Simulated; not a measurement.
# What a change does: single-point calculation on Al2Ru

System: Al2Ru (Imm2, 3 atoms in the cell).
Method of run 1: DFT PBEsol, scalar-relativistic, plane waves, PAW, no spin polarisation.

The structure derives from a Materials Project entry. Text and figures count atoms from 1; the logs count them from 0 in places.

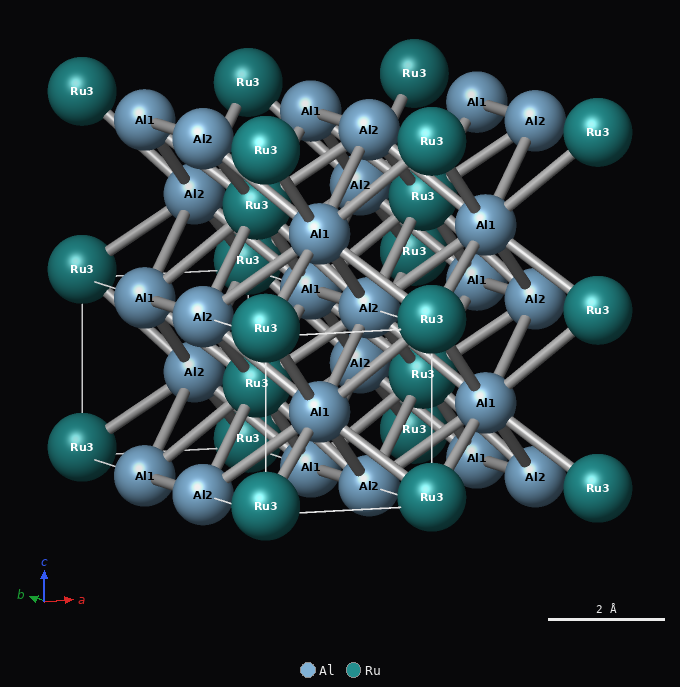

Fig. 1: The structure as given in the input (ball-and-stick view of the cell 2 times as large as that of the calculation, set on its symmetry axes, repeated 2 × 1 × 2, seen slightly off an axis; atoms are numbered from 1 in the order of the input).

## The input, run 1
```yaml
crystal:
  lattice:
    - [-1.560678882, 1.560678882, 4.2115520738]
    - [1.560678882, -1.560678882, 4.2115520738]
    - [1.560678882, 1.560678882, -4.2115520738]
  atoms:
    - { symbol: Al, position: [0.6590760825, 0.6590760825, 0.0] }
    - { symbol: Al, position: [0.3409239175, 0.3409239175, 0.0] }
    - { symbol: Ru, position: [-0.04805601, 0.0, -0.04805601] }
basis:
  ecutwfc: 420
kpoints:
  mp_grid: { grid: [22, 22, 22] }
hamiltonian:
  xc: pbesol
scf:
  occupations: { method: gaussian, width: 0.15 }
output:
  forces: true
  stress: true
  eigenvalues: true
```

Launched with:
```bash
dft run input.yaml --threads 2 --pin off --max-ram 5120MiB --backend cpu --events-out ev --progress --plain --runs-dir out
```

Hardware: 2 threads of Intel Xeon (Sapphire Rapids), 32 GiB of memory available, shared host.

## Output, shortened to warnings, some set-up lines, iterations and results (run 1)
```
Basis set: ecut = 420 eV, 795 PW (Γ), FFT grids on a1+a3, a2+a3, a3, exchange–correlation on 48×48×64 points (8 copies of the dense FFT grid, shifted against one another)
Symmetry: 4 space group operations
k-points: 1530 of 10648 (time reversal used)
Initial density: superposition of atomic densities (neutral atoms: chi_scale 0, normalization atom), corrected by the library's trained network
[...]
SCF iter   1: F=—  HF=-6867.481156 eV  |F-HF|=—  |Δ(HF+E_count)|=         —  Δρ=8.38e-3  dr2=3.66e-2  ethr=1.77e-3  ⟨swp⟩=5.1  Hψ=122640  notcnv=0
SCF iter   2: F=—  HF=-6867.475741 eV  |F-HF|=—  |Δ(HF+E_count)|=   5.42e-3  Δρ=3.66e-3  dr2=7.40e-3  ethr=1.66e-4  ⟨swp⟩=1.0  Hψ=35191  notcnv=0
SCF iter   3: F=—  HF=-6867.474325 eV  |F-HF|=—  |Δ(HF+E_count)|=   1.42e-3  Δρ=7.10e-4  dr2=2.27e-4  ethr=3.37e-5  ⟨swp⟩=2.4  Hψ=33061  notcnv=0
SCF iter   4: F=—  HF=-6867.474260 eV  |F-HF|=—  |Δ(HF+E_count)|=   6.50e-5  Δρ=1.09e-4  dr2=3.91e-6  ethr=1.03e-6  ⟨swp⟩=2.5  Hψ=38610  notcnv=0
SCF iter   5: F=—  HF=-6867.474261 eV  |F-HF|=—  |Δ(HF+E_count)|=   6.19e-7  Δρ=3.23e-5  dr2=4.92e-7  ethr=1.78e-8  ⟨swp⟩=2.3  Hψ=36659  notcnv=0
SCF iter   6: F=-6867.474261 eV  HF=-6867.474261 eV  |F-HF|=5.24e-9  |Δ(HF+E_count)|=   1.10e-7  Δρ=6.14e-6  dr2=1.17e-8  ethr=4.55e-10  ⟨swp⟩=5.0  Hψ=102637  notcnv=0
SCF 1 converged in 6 iterations: F = -6867.474261 eV  dr2 = 1.17e-8
SCF converged after 6 iterations
Free energy (F): -6867.474261 eV
Harris-Foulkes:  -6867.474261 eV  (|F-HF|=5.24e-9)
Internal energy: -6867.471252 eV  (E = F + TS)
E sigma→0 (E₀):  -6867.472756 eV
Entropy (-TS):   -0.003008 eV (-1.003 meV/atom)
Fermi energy:    14.026980 eV
--- Per-component energies (eV) ---
  E_band       = -145.208325
  E_kinetic    = 567.183698
  E_local      = -2145.227624  (includes V_loc(G=0)·N_el)
  E_nonlocal   = 366.252735
  E_hartree    = 799.171101
  E_xc         = -271.264796
  E_vxc        = -300.860057  (∫ρ·V_xc dr)
  E_paw        = -4309.972996  (= ΣΔE_a)
  E_vpaw       = -230.895267  (= ΣTr[D̂ρ^β])
  E_aug_tail   = -0.000200  (compensation charges beyond the density's cutoff)
  E_ewald      = -1873.904745
  E_core_change = 0.291574  (= ΣΔE_core)
  E_smearing   = -0.003008  (= −TS)
  E_closure    = -0.000000  (closes the sum)
  Σ components = -6867.474261   (vs F -6867.474261, Δ=0.00e0)
--- Forces (eV/Å), atoms counted from 1 ---
  atom   1  Al     0.00000000    -0.66621001     0.11646677
  atom   2  Al     0.00000000    -0.66621001    -0.11646677
  atom   3  Ru     0.00000000     1.33241323     0.00000000
  max |Σ_I F_I| component: 6.79e-6 eV/Å
--- Stress (GPa, compression-positive) ---
        1.776333       0.000000       0.000000
        0.000000       0.865469       0.000000
        0.000000       0.000000       1.319581
  P = ⅓ Tr σ = 1.3205 GPa (13.205 kbar)
```

The input of run 2 differs as follows (lines with − go, lines with + come):
```diff
+  max_iter: 50
+magnetization:
+  spin_polarized: true
+  initial_magnetization: 15
```

What does this change do to the results?

The energy is the same within 0.01 meV per atom. With spin allowed, the absolute moment of the cell comes to 0.00 μB. The SCF takes 12 iterations against 6. On the same kind of shared host run 2 took about 3.9 times as long. The two runs start from different initial densities, which also moves the count.

## Output, shortened to warnings, some set-up lines, iterations and results (run 2)
```
Warning: where an SCF of this run starts from atoms to list the orders of its open shells, Al (sites 0, 1, from 0) starts with 1.00 μB on its 3p shell, in the place of the 5.00 μB that the deck gives it: its open shells can hold no more by Hund's first rule. To start from spheres of the given moment, type scf.initial_density.shell_occupations: []
Warning: where an SCF of this run starts from atoms to list the orders of its open shells, Ru (site 2, from 0) starts with 3.00 μB on its 4d shell and 1.00 μB on its 5s shell, in the place of the 5.00 μB that the deck gives it: its open shells can hold no more by Hund's first rule. To start from spheres of the given moment, type scf.initial_density.shell_occupations: []
WARN: the starting moments were not kept: the SCF closed with an absolute magnetisation of 2.7e-7 μB, where they sum to 15 μB in size (3 sites). That is at most 0.1 of that sum. Measured as dr2_m measures the in/out step, that magnetisation stands 1.3e-14 eV from none, at or under the dr2_threshold of 1.0e-7 eV: it is no larger than a step whose dr2_m would equal this threshold. The system may …
Basis set: ecut = 420 eV, 795 PW (Γ), FFT grids on a1+a3, a2+a3, a3, exchange–correlation on 48×48×64 points (8 copies of the dense FFT grid, shifted against one another)
Symmetry: 4 space group operations
k-points: 1530 of 10648 (time reversal used)
Initial density: superposition of atomic densities (chi_scale 0.1, normalization cell, long waves kept (reshape's long-wave potential 0.00 eV rms))
[...]
SCF iter   1: F=—  HF=-6783.250418 eV  |F-HF|=—  |Δ(HF+E_count)|=         —  Δρ=1.84e-1 (↑1.22e-1 ↓1.84e-1)  dr2=1.94e1  dr2_m=6.97e0  M=15.000 μB ∫|m|=15.000 μB  β_m=0.30  …
SCF iter   2: F=—  HF=-6864.181170 eV  |F-HF|=—  |Δ(HF+E_count)|=         —  Δρ=1.51e-1 (↑1.50e-1 ↓1.51e-1)  dr2=6.63e-1  dr2_m=8.36e0  M=0.552 μB ∫|m|=0.809 μB  β_m=0.30  …
SCF iter   3: F=—  HF=-6865.691661 eV  |F-HF|=—  |Δ(HF+E_count)|=    1.51e0  Δρ=1.07e-1 (↑1.06e-1 ↓1.07e-1)  dr2=4.66e-1  dr2_m=4.16e0  M=0.344 μB ∫|m|=0.576 μB  β_m=0.65  …
SCF iter   4: F=—  HF=-6867.490133 eV  |F-HF|=—  |Δ(HF+E_count)|=    1.80e0  Δρ=8.51e-3 (↑8.51e-3 ↓4.81e-3)  dr2=5.76e-2  dr2_m=1.16e-2  M=0.004 μB ∫|m|=0.055 μB  β_m=0.82  …
SCF iter   5: F=—  HF=-6867.472213 eV  |F-HF|=—  |Δ(HF+E_count)|=   1.79e-2  Δρ=3.54e-3 (↑2.98e-3 ↓3.54e-3)  dr2=1.42e-2  dr2_m=4.45e-4  M=0.003 μB ∫|m|=0.021 μB  β_m=0.77  …
SCF iter   6: F=—  HF=-6867.473443 eV  |F-HF|=—  |Δ(HF+E_count)|=   1.23e-3  Δρ=1.31e-3 (↑1.09e-3 ↓1.31e-3)  dr2=1.93e-3  dr2_m=7.30e-5  M=0.001 μB ∫|m|=0.008 μB  β_m=0.89  …
SCF iter   7: F=—  HF=-6867.474278 eV  |F-HF|=—  |Δ(HF+E_count)|=   8.35e-4  Δρ=2.98e-4 (↑2.96e-4 ↓2.98e-4)  dr2=2.15e-4  dr2_m=1.35e-7  M=-0.000 μB ∫|m|=0.000 μB  β_m=0.94  …
SCF iter   8: F=—  HF=-6867.474248 eV  |F-HF|=—  |Δ(HF+E_count)|=   3.06e-5  Δρ=7.39e-5 (↑7.39e-5 ↓5.62e-5)  dr2=9.14e-6  dr2_m=1.33e-7  M=0.000 μB ∫|m|=0.000 μB  β_m=0.97  …
SCF iter   9: F=—  HF=-6867.474260 eV  |F-HF|=—  |Δ(HF+E_count)|=   1.28e-5  Δρ=2.66e-5 (↑2.66e-5 ↓2.41e-5)  dr2=1.67e-6  dr2_m=7.76e-10  M=0.000 μB ∫|m|=0.000 μB  β_m=0.99  …
SCF iter  10: F=—  HF=-6867.474261 eV  |F-HF|=—  |Δ(HF+E_count)|=   1.73e-7  Δρ=2.59e-6 (↑2.59e-6 ↓1.52e-6)  dr2=5.24e-9  dr2_m=6.78e-10  M=-0.000 μB ∫|m|=0.000 μB  β_m=0.99  …
SCF iter  11: F=—  HF=-6867.474261 eV  |F-HF|=—  |Δ(HF+E_count)|=  7.00e-11  Δρ=8.99e-7 (↑8.99e-7 ↓5.43e-7)  dr2=1.35e-9  dr2_m=1.73e-11  M=0.000 μB ∫|m|=0.000 μB  β_m=1.00  …
SCF iter  12: F=-6867.474261 eV  HF=-6867.474261 eV  |F-HF|=2.06e-10  |Δ(HF+E_count)|=  3.55e-11  Δρ=2.96e-7 (↑2.77e-7 ↓2.96e-7)  dr2=2.28e-10  dr2_m=6.58e-14  M=0.000 μB …
SCF 1 converged in 12 iterations: F = -6867.474261 eV  dr2 = 2.28e-10
WARN: the starting moments were not kept: the SCF closed with an absolute magnetisation of 2.7e-7 μB, where they sum to 15 μB in size (3 sites). That is at most 0.1 of that sum. Measured as dr2_m measures the in/out step, that magnetisation stands 1.3e-14 eV from none, at or under the dr2_threshold …
SCF converged after 12 iterations
Magnetization: 0.0000 μB (11.0000 up, 11.0000 down)
Absolute magnetization: 0.0000 μB (∫|ρ↑−ρ↓|, with the PAW one-centre terms)
Spin contamination: 0.0000 ħ² per cell (⟨S²⟩ above its minimum at these occupations)
Per-site moments (μB) at R_I (Å): [(3.006155363745546e-8, 1.0288633271098122), (3.006155359523063e-8, 1.0288633271098122), (-1.2909021465328812e-7, 1.0288633271098122)]
Free energy (F): -6867.474261 eV
Harris-Foulkes:  -6867.474261 eV  (|F-HF|=2.06e-10)
Internal energy: -6867.471253 eV  (E = F + TS)
E sigma→0 (E₀):  -6867.472757 eV
Entropy (-TS):   -0.003008 eV (-1.003 meV/atom)
Fermi energy:    14.027010 eV
--- Per-component energies (eV) ---
  E_band       = -145.207347
  E_kinetic    = 567.182931
  E_local      = -2145.222818  (includes V_loc(G=0)·N_el)
  E_nonlocal   = 366.251353
  E_hartree    = 799.167885
  E_xc         = -271.264805
  E_vxc        = -300.860070  (∫ρ·V_xc dr)
  E_paw        = -4309.972428  (= ΣΔE_a)
[...]
```

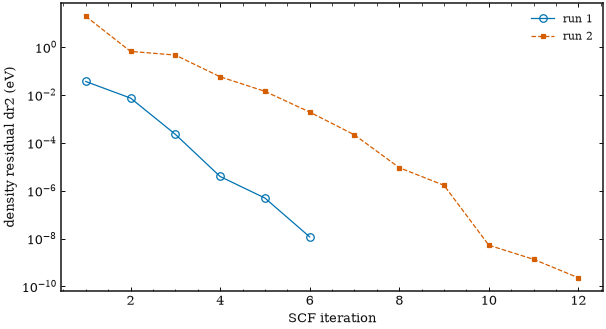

Fig. 2: Convergence of the two runs: density residual dr2 against the SCF iteration. Run 1 takes 6 iterations in all, and run 2 takes 12.

## The two runs side by side

```tsv
quantity	run 1	run 2
outcome	converged	converged
free energy per atom (eV)	−2289.1581	−2289.1581
energy per atom, smearing taken to zero (eV)	−2289.1576	−2289.1576
gap on the mesh (eV)	0.00	0.00
pressure (GPa)	1.32	1.32
largest force (eV/Å)	1.332	1.332
SCF iterations	6	12
irreducible k-points	1530	1530
plane waves at Γ	795	795
net moment of the cell (μB)	–	0.00
absolute moment of the cell (μB)	–	0.00
wall time (shared host)	31 s	2 min
```

For run 2: This input holds a deliberate fault: an impossible spin (`magnetization`). It hardly changed the energy here: the run converged to that of the sound run within 1 meV per atom. Warnings: some starting moments were not kept.
